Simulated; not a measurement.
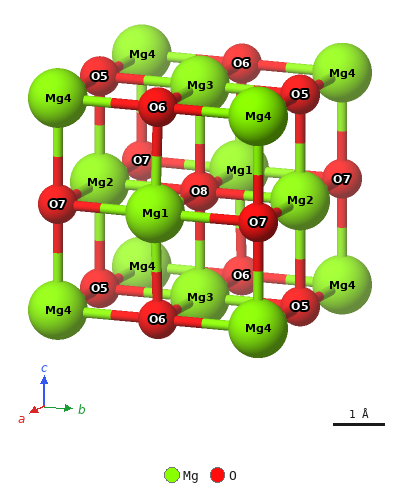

Figure 1. The structure as given in the input (ball-and-stick view of the cell of the calculation, seen slightly off an axis; atoms are numbered from 1 in the order of the input). Near neighbours in the crystal (not all of them lie inside the picture): Mg has 6 O at 2.09 to 2.18 Å; O has 6 Mg at 2.09 to 2.18 Å.

**MgO: a failed or faulty run and its cure**

System: MgO (Amm2, 8 atoms in the cell).
Method of the first run: DFT, PBE, plane waves, PAW, no spin polarisation.

The structure derives from an entry of the Crystallography Open Database. Some settings of this run were made unusual or wrong on purpose. Text and figures count atoms from 1; the logs count them from 0 in places.

Input file, the first run:
```yaml
crystal:
  lattice:
    - [4.2703, 0.0, 0.0]
    - [0.0, -4.2703, 0.0]
    - [0.0, 0.0, -4.2703]
  atoms:
    - { symbol: Mg, position: [0.0099352286, 0.4900647714, 0.5] }
    - { symbol: Mg, position: [0.5, 0.0, 0.5] }
    - { symbol: Mg, position: [0.5, 0.5, 0.0] }
    - { symbol: Mg, position: [0.0, 0.0, 0.0] }
    - { symbol: O, position: [0.5, 0.0, 0.0] }
    - { symbol: O, position: [0.0, 0.5, 0.0] }
    - { symbol: O, position: [0.0, 0.0, 0.5] }
    - { symbol: O, position: [0.5, 0.5, 0.5] }
basis:
  ecutwfc: 420
  ecutrho_ratio: 1
kpoints:
  mp_grid: { grid: [6, 6, 6] }
hamiltonian:
  xc: pbe
scf:
  occupations: { method: gaussian, width: 0.05 }
  max_iter: 75
output:
  forces: true
  eigenvalues: true
  stress: true
```

Command:
```bash
dft run input.yaml --threads 2 --pin off --max-ram 5120MiB --backend cpu --events-out ev --progress --plain --runs-dir out
```

Hardware: 2 threads of Arm Neoverse V2, 24 GiB of memory available, shared host.

Output, shortened to warnings, some set-up lines, iterations and results (the first run):
```
Warning: basis.ecutrho_ratio = 1 (ecutrho = 420 eV) is below the records' recommended 1680 eV
Basis set: ecut = 420 eV, 1503 PW (Γ), exchange–correlation on 48×48×48 points (8 copies of the dense FFT grid, shifted against one another)
Symmetry: 4 space group operations
k-points: 52 of 216 (time reversal used)
Initial density: superposition of atomic densities (neutral atoms: chi_scale 0, normalization atom), corrected by the library's trained network
[...]
SCF iter   1: F=—  HF=-9978.123196 eV  |F-HF|=—  |Δ(HF+E_count)|=         —  Δρ=6.05e-3  dr2=2.05e-2  ethr=1.77e-3  ⟨swp⟩=5.9  Hψ=8641  notcnv=0  defer=9
SCF iter   2: F=—  HF=-9978.119774 eV  |F-HF|=—  |Δ(HF+E_count)|=   3.42e-3  Δρ=1.67e-3  dr2=3.68e-4  ethr=3.20e-5  ⟨swp⟩=2.0  Hψ=3569  notcnv=0  defer=150
SCF iter   3: F=—  HF=-9978.120512 eV  |F-HF|=—  |Δ(HF+E_count)|=   7.38e-4  Δρ=8.78e-4  dr2=1.00e-4  ethr=5.74e-7  ⟨swp⟩=2.0  Hψ=2760  notcnv=0  defer=98
SCF iter   4: F=—  HF=-9978.120914 eV  |F-HF|=—  |Δ(HF+E_count)|=   4.02e-4  Δρ=2.01e-4  dr2=7.09e-6  ethr=1.57e-7  ⟨swp⟩=2.0  Hψ=2760  notcnv=0  defer=98
SCF iter   5: F=—  HF=-9978.113608 eV  |F-HF|=—  |Δ(HF+E_count)|=   7.31e-3  Δρ=1.27e-4  dr2=4.98e-6  ethr=1.11e-8  ⟨swp⟩=3.5  Hψ=4760  notcnv=0  defer=98
SCF iter   6: F=—  HF=-9978.113611 eV  |F-HF|=—  |Δ(HF+E_count)|=   3.15e-6  Δρ=1.07e-4  dr2=3.72e-6  ethr=7.79e-9  ⟨swp⟩=1.0  Hψ=1928  notcnv=0  defer=98
SCF iter   7: F=—  HF=-9978.113616 eV  |F-HF|=—  |Δ(HF+E_count)|=   5.11e-6  Δρ=6.96e-5  dr2=1.36e-6  ethr=5.82e-9  ⟨swp⟩=2.7  Hψ=2856  notcnv=0  defer=98
SCF iter   8: F=—  HF=-9978.113617 eV  |F-HF|=—  |Δ(HF+E_count)|=   1.30e-6  Δρ=5.79e-5  dr2=9.28e-7  ethr=2.13e-9  ⟨swp⟩=1.0  Hψ=1928  notcnv=0  defer=98
SCF iter   9: F=—  HF=-9978.113619 eV  |F-HF|=—  |Δ(HF+E_count)|=   1.72e-6  Δρ=3.81e-5  dr2=3.99e-7  ethr=1.45e-9  ⟨swp⟩=3.0  Hψ=3520  notcnv=0  defer=98
SCF iter  10: F=-9978.113620 eV  HF=-9978.113620 eV  |F-HF|=8.79e-9  |Δ(HF+E_count)|=   1.23e-6  Δρ=3.15e-6  dr2=2.70e-9  ethr=1.56e-10  ⟨swp⟩=5.1  Hψ=8403  notcnv=0
SCF 1 converged in 10 iterations: F = -9978.113620 eV  dr2 = 2.70e-9
SCF converged after 10 iterations
Free energy (F): -9978.113620 eV
Harris-Foulkes:  -9978.113620 eV  (|F-HF|=8.79e-9)
Internal energy: -9978.113620 eV  (E = F + TS)
E sigma→0 (E₀):  -9978.113620 eV
Fermi energy:    9.882972 eV
--- Per-component energies (eV) ---
  E_band       = -1203.958427
  E_kinetic    = 1018.531053
  E_local      = -6518.868136  (includes V_loc(G=0)·N_el)
  E_nonlocal   = 573.013685
  E_hartree    = 2256.407422
  E_xc         = -419.916398
  E_vxc        = -537.699743  (∫ρ·V_xc dr)
  E_paw        = -1801.441156  (= ΣΔE_a)
  E_vpaw       = -252.289218  (= ΣTr[D̂ρ^β])
  E_aug_tail   = 0.536854  (compensation charges beyond the density's cutoff)
  E_ewald      = -5086.376945
  E_smearing   = -0.000000  (= −TS)
  E_closure    = -0.000000  (closes the sum)
  Σ components = -9978.113620   (vs F -9978.113620, Δ=0.00e0)
--- Forces (eV/Å), atoms counted from 1 ---
  atom   1  Mg    -0.63174540    -0.63174540     0.00000000
  atom   2  Mg     0.18675650     0.18675650     0.00000000
  atom   3  Mg     0.18831037     0.03577864     0.00000000
  atom   4  Mg     0.03577864     0.18831037     0.00000000
  atom   5  O      0.00121876     0.00121876     0.00000000
  atom   6  O      0.05870784     0.05870784     0.00000000
  atom   7  O      0.05843476     0.10203420     0.00000000
  atom   8  O      0.10203420     0.05843476     0.00000000
  max |Σ_I F_I| component: 5.04e-4 eV/Å
--- Stress (GPa, compression-positive) ---
        4.479070      -0.074059       0.000000
       -0.074059       4.479070       0.000000
        0.000000       0.000000       4.445751
  P = ⅓ Tr σ = 4.4680 GPa (44.680 kbar)
settings of this run that can trade accuracy for cost: basis.ecutrho_ratio < 4. Do not mix this run's numbers with those of runs without the same settings; the input reference describes each key
```

Question: What went wrong, and how is the input to be mended?

Answer: This input holds a deliberate fault: a density cutoff below the usual four times the waves' (`basis.ecutrho_ratio`). The density grid cannot represent the products of the waves. The program still converged; that alone doesn't make its numbers results for the intended system. Warnings of the run: the cutoff is below the recommended one.

A run of the same system that converges differs from this input as follows (lines with − go, lines with + come):
```diff
-  ecutrho_ratio: 1
-  max_iter: 75
```

Output, shortened to warnings, some set-up lines, iterations and results (the second run):
```
Basis set: ecut = 420 eV, 1503 PW (Γ), exchange–correlation on 60×60×60 points (8 copies of the dense FFT grid, shifted against one another)
Symmetry: 4 space group operations
k-points: 52 of 216 (time reversal used)
Initial density: superposition of atomic densities (neutral atoms: chi_scale 0, normalization atom), corrected by the library's trained network
[...]
SCF iter   1: F=—  HF=-9976.537501 eV  |F-HF|=—  |Δ(HF+E_count)|=         —  Δρ=5.60e-4  dr2=6.71e-5  ethr=1.77e-3  ⟨swp⟩=5.9  Hψ=8635  notcnv=0  defer=9
SCF iter   2: F=—  HF=-9976.535588 eV  |F-HF|=—  |Δ(HF+E_count)|=   1.91e-3  Δρ=2.82e-4  dr2=1.30e-5  ethr=1.05e-7  ⟨swp⟩=2.6  Hψ=4381  notcnv=0  defer=38
SCF iter   3: F=—  HF=-9976.535722 eV  |F-HF|=—  |Δ(HF+E_count)|=   1.34e-4  Δρ=1.35e-4  dr2=3.33e-6  ethr=2.03e-8  ⟨swp⟩=2.0  Hψ=2699  notcnv=0  defer=13
SCF iter   4: F=-9976.535762 eV  HF=-9976.535762 eV  |F-HF|=3.63e-9  |Δ(HF+E_count)|=   4.01e-5  Δρ=1.48e-5  dr2=6.17e-8  ethr=5.20e-9  ⟨swp⟩=2.0  Hψ=3312  notcnv=0  defer=13
SCF iter   5: F=-9976.535762 eV  HF=-9976.535762 eV  |F-HF|=4.84e-8  |Δ(HF+E_count)|=   3.62e-8  Δρ=7.34e-6  dr2=1.62e-8  ethr=9.65e-11  ⟨swp⟩=2.2  Hψ=3251  notcnv=0  defer=13
SCF iter   6: F=-9976.535762 eV  HF=-9976.535762 eV  |F-HF|=1.33e-9  |Δ(HF+E_count)|=   5.27e-8  Δρ=1.64e-6  dr2=1.50e-9  ethr=2.54e-11  ⟨swp⟩=4.2  Hψ=6963  notcnv=0
SCF 1 converged in 6 iterations: F = -9976.535762 eV  dr2 = 1.50e-9
SCF converged after 6 iterations
Free energy (F): -9976.535762 eV
Harris-Foulkes:  -9976.535762 eV  (|F-HF|=1.33e-9)
Internal energy: -9976.535762 eV  (E = F + TS)
E sigma→0 (E₀):  -9976.535762 eV
Fermi energy:    9.810689 eV
--- Per-component energies (eV) ---
  E_band       = -1204.122443
  E_kinetic    = 1018.752868
  E_local      = -6514.496001  (includes V_loc(G=0)·N_el)
  E_nonlocal   = 570.944686
  E_hartree    = 2254.965910
  E_xc         = -419.685524
  E_vxc        = -537.710130  (∫ρ·V_xc dr)
  E_paw        = -1800.650572  (= ΣΔE_a)
  E_vpaw       = -251.557732  (= ΣTr[D̂ρ^β])
  E_aug_tail   = 0.009815  (compensation charges beyond the density's cutoff)
  E_ewald      = -5086.376945
  E_smearing   = -0.000000  (= −TS)
  E_closure    = -0.000000  (closes the sum)
  Σ components = -9976.535762   (vs F -9976.535762, Δ=0.00e0)
--- Forces (eV/Å), atoms counted from 1 ---
  atom   1  Mg    -0.36254108    -0.36254108     0.00000000
  atom   2  Mg     0.10121842     0.10121842     0.00000000
  atom   3  Mg     0.10068918    -0.02939850     0.00000000
  atom   4  Mg    -0.02939850     0.10068918     0.00000000
  atom   5  O     -0.01066495    -0.01066495     0.00000000
  atom   6  O      0.06017022     0.06017022     0.00000000
  atom   7  O      0.05965902     0.08088274     0.00000000
  atom   8  O      0.08088274     0.05965902     0.00000000
  max |Σ_I F_I| component: 1.50e-5 eV/Å
--- Stress (GPa, compression-positive) ---
       -1.553570       0.002974       0.000000
        0.002974      -1.553570       0.000000
        0.000000       0.000000      -1.680141
  P = ⅓ Tr σ = -1.5958 GPa (-15.958 kbar)
```

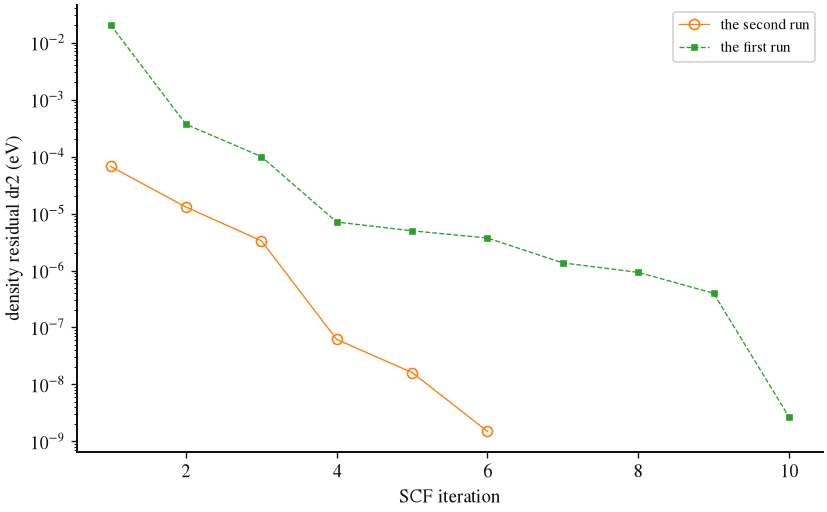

Figure 2. Convergence of the two runs: density residual dr2 against the SCF iteration. The second run takes 6 iterations in all, and the first run takes 10.

The two runs side by side:

```tsv
quantity	the first run	the second run
outcome	converged	converged
free energy per atom (eV)	−1247.2642	−1247.0670
gap on the mesh (eV)	4.46	4.35
pressure (GPa)	4.47	−1.60
largest force (eV/Å)	0.893	0.513
SCF iterations	10	6
irreducible k-points	52	52
plane waves at Γ	1503	1503
wall time (shared host)	5.7 s	5.3 s
```

The free energy of the second run is 197.2 meV per atom higher, which comes mainly from the change of cutoff or grids; a solver setting shouldn't move a converged energy. The gap on the mesh goes from 4.46 to 4.35 eV. The pressure goes from 4.47 to −1.60 GPa. The largest force goes from 0.893 to 0.513 eV/Å. The SCF takes 6 iterations against 10.
